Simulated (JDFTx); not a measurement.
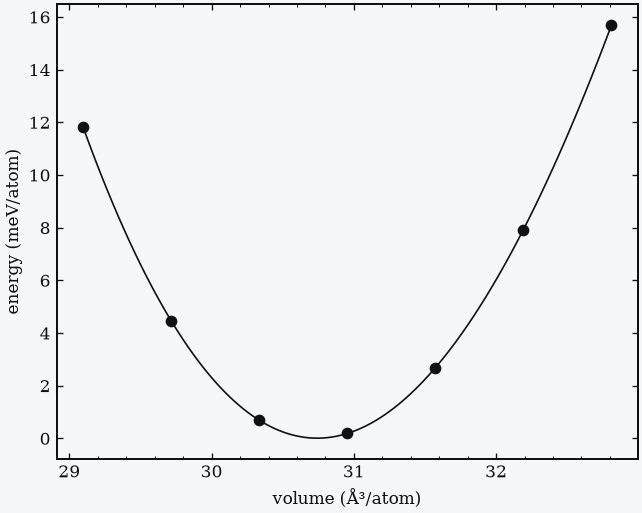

The picture above shows the energy against volume.

Computed with JDFTx 1.7.0 (patched build): plane-wave DFT, no spin polarisation; energies at scaled volumes of the given cell, shape and fractions fixed, counted from the fit's minimum, third-order Birch-Murnaghan fit. Level: PBE.

For which of these solids was it computed?
A. Er, Im-3m (No. 229)
B. TiP, F-43m (No. 216)
C. YSb, Fm-3m (No. 225)

Answer. A, Er: energy from 0.19 meV/atom to 15.70 meV/atom, V0 30.74 Å³/atom, B0 39.7 GPa. The others give: YSb, energy from 0.32 meV/atom to 28.41 meV/atom, V0 29.87 Å³/atom, B0 60.3 GPa; TiP, energy from 0.00 meV/atom to 23.01 meV/atom, V0 21.38 Å³/atom, B0 86.8 GPa.

For Er, limits of the calculation: f electrons in core; spin polarisation left out, magnetic elements.

For YSb, limits of the calculation: forces may be off by hundredths of eV/Å.
